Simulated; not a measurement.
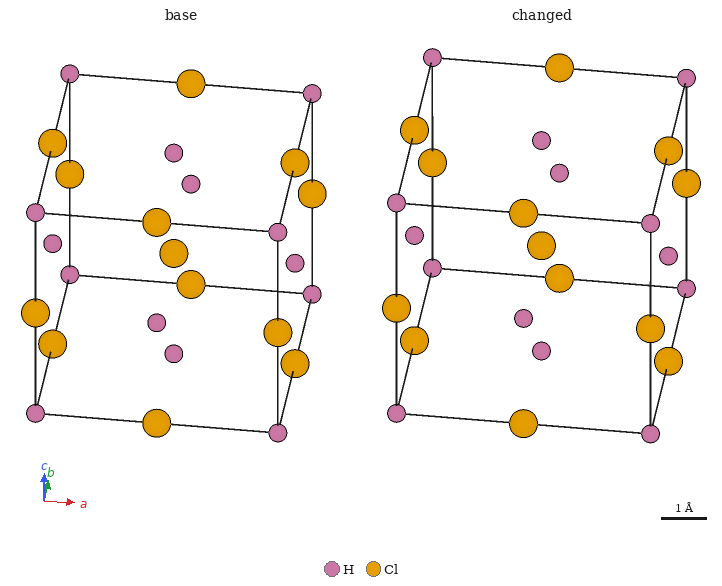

Left: a symmetric starting cell of HCl. Right: the same structure after one change, at the same scale. Style: ball-and-stick. Shown: the conventional cell (4 times the calculation's cell), from a free direction. Lengths and directions refer to the drawn axes.

These are results of DFT LDA, scalar-relativistic, plane waves, PAW, not measurements. Settings: plane-wave cutoff 420 eV; k-point mesh 14 × 14 × 14; occupations gaussian; smearing width 0.1 eV; no spin polarisation.

> Which change leads from the left to the right?

All lengths are scaled by +4.8 % (volume +15.1 %), the atoms keeping their fractional coordinates. No relaxation follows. The starting cell wasn't computed here and needn't be at equilibrium, so the pressure needn't be due to the change alone.

> And its effect?

The pressure is −9.9 GPa (not all of it need come from the change, since the unchanged cell can be under pressure at this level too). All forces vanish by symmetry. The space group stays Fm-3m (No. 225).

Timing: the LDA single point behind this (2 atoms in its input) needed 4.2 s (wall time) on one thread (processor not recorded). The command was `dft run input.yaml --threads 1 --pin off --max-ram 1331MiB --backend cpu --events-out ev --progress --plain --runs-dir out`. The program was a development build.
